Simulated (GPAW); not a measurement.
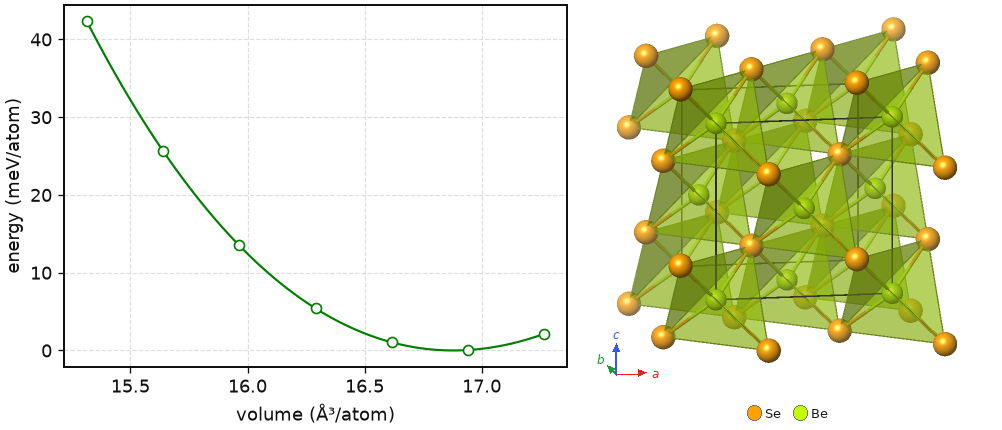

Plotted: energy against volume for BeSe, space group F-43m (No. 216). The conventional cell is drawn beside the plot.

Structure:
```cif
data_structure
_symmetry_space_group_name_H-M 'P 1'
_symmetry_Int_Tables_number 1
_cell_length_a 3.5850
_cell_length_b 3.5850
_cell_length_c 3.5850
_cell_angle_alpha 60.000
_cell_angle_beta 60.000
_cell_angle_gamma 60.000
_cell_volume 32.58
loop_
_atom_site_label
_atom_site_type_symbol
_atom_site_fract_x
_atom_site_fract_y
_atom_site_fract_z
_atom_site_occupancy
Se1 Se 0.75000 0.75000 0.75000 1
Be1 Be 0.00000 0.00000 0.00000 1
```

Method: PAW DFT in plane waves, on a grid or in atomic orbitals, no spin polarisation; energies at scaled volumes of the given cell, shape and fractions fixed, counted from the fit's minimum, third-order Birch-Murnaghan fit (GPAW 26.7.0). Level: PBEsol.

- k mesh: 9×9×9
- occupations: Fermi–Dirac
- smearing width: 0.05 eV
- potentials: PAW data sets made by gpaw setup for the functional
- wave cutoff: 800 eV
- program settings: basis pw

This calculation gives: equilibrium volume 16.88 Å³/atom and bulk modulus 79.8 GPa.

Now Se is replaced by Te on all its sites, which gives BeTe in the same structure. The second calculation uses k mesh 8×8×8. What happens?

The equilibrium volume rises from 16.88 to 21.96 Å³/atom (+30 %) and the bulk modulus falls from 79.8 to 60.7 GPa (−24 %).

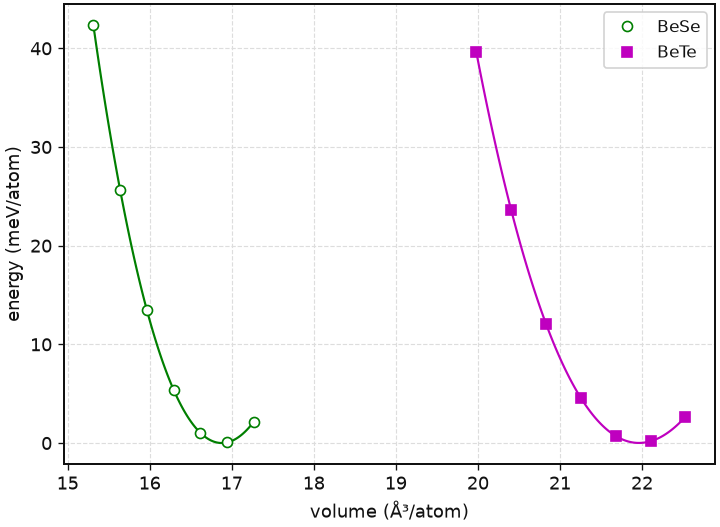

The two results together.

V0 and the bulk modulus come from third-order Birch–Murnaghan fits.

Of two timed runs behind this (PBEsol equation of state; inputs of 2 atoms), the shorter took 73 s of wall time and the longer 85 s, on one thread of Arm Neoverse V2. The hosts were shared, so the times are rough.
